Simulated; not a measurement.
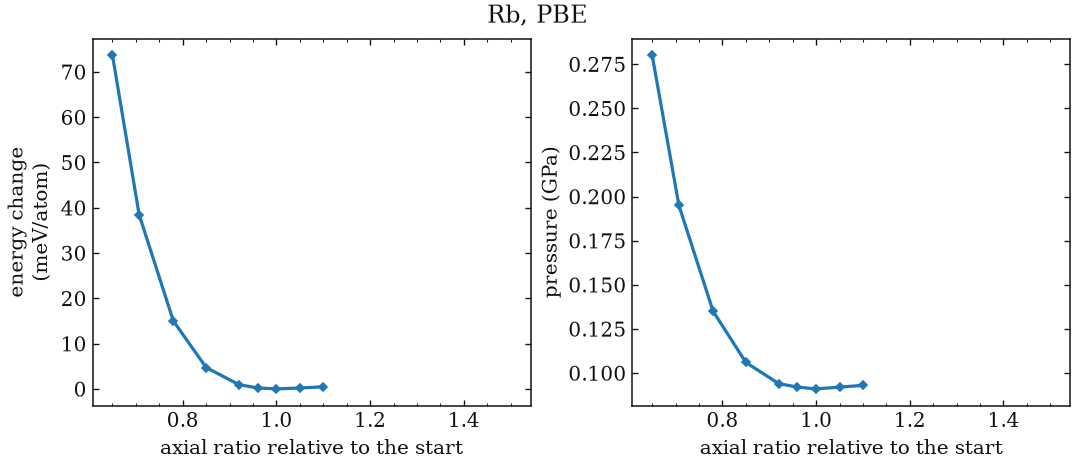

The picture above shows the energy change and pressure against relative axial ratio for Rb, space group Im-3m (No. 229).

Structure:
```yaml
crystal:
  lattice:
    - [-2.80600, 2.80600, 2.80600]
    - [2.80600, -2.80600, 2.80600]
    - [2.80600, 2.80600, -2.80600]
  atoms:
    - { symbol: Rb, position: [0.00000, 0.00000, 0.00000] }
```

Computed with an electronic-structure code: deformation of a crystal at fixed volume, lengths along the axis scaled against those across it, fractional coordinates fixed, by plane-wave density functional theory with PAW datasets, free energies less that of the undisturbed cell, pressure positive in compression; scalar-relativistic. Level: PBE, no spin polarisation.

- wave cutoff: 420 eV
- k mesh: 14×14×14
- occupations: Gaussian
- smearing width: 0.15 eV
- k shift: (0, 0, 0) (mesh steps)
- start: as given
- path: tetragonal
- axis direction: (0, 0, 1) (Cartesian unit vector)

The points at relative axial ratio 1.200, 1.300, 1.414 and 1.500 are left out of the plot. What values does the calculation give there?

```csv
axial ratio relative to the start,energy change (meV/atom),pressure (GPa)
1.200,0.43,0.097
1.300,-0.29,0.098
1.414,-0.94,0.098
1.500,-0.34,0.098
```

Limits of the calculation: reference crystal is not relaxed.

Run times: 13 of the runs behind this (PBE single point) took 5.1 to 16 s of wall time each (median 11 s), on one thread of Arm Neoverse V1. Launch command: `dft run input.yaml --threads 1 --pin off --max-ram 2560MiB --backend cpu --events-out ev --progress --plain --runs-dir out`. The hosts were shared, and the program was a development build.
